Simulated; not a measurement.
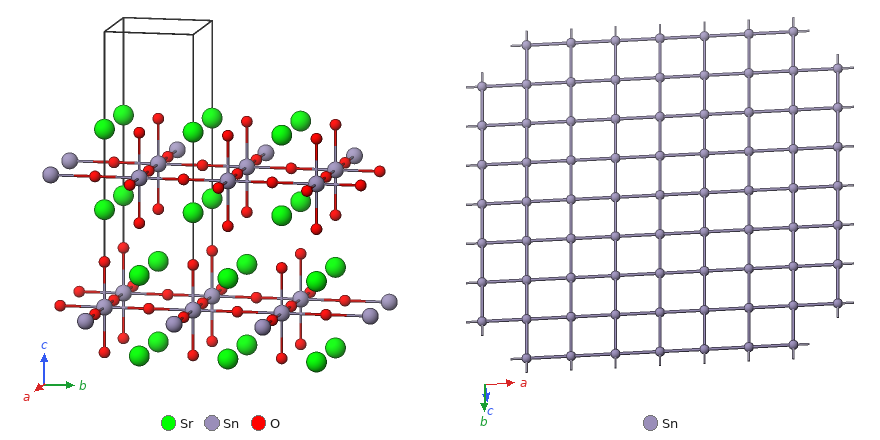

Left: the structure. Right: its underlying net. Nodes are coloured by element. One layer is drawn. Edges to nodes outside the piece are drawn as stubs.

The compound is Sr₂SnO₄ (space group I4/mmm, No. 139), taken as the end point of a relaxation with the program, DFT, PBE, plane waves, PAW.

Bonds are taken as O–Sn below 2.3 Å; Sr is left out of the net, as the electropositive filling of the structure; no other contact counts. Simplification: prune 0- and 1-connected atoms, fold 2-connected ones into links.

The result is a uninodal 4-connected, two-periodic (layers) net: Sn is a 4-connected node. O(4c) becomes part of the edges. O(4e) drops out. It is the sql net, known from the square lattice. The layers lie parallel to (001).

```tsv
node	links	point symbol	coordination sequence
Sn	4	4⁴·6²	4 8 12 16 20
```

Time and hardware: the PBE relaxation behind this (7 atoms in its input) needed 57 s of wall time on 2 threads of AMD EPYC 7R13 (Zen 3), with a peak memory of 0.65 GiB. The host was shared, so the time is rough. The program was a development build.
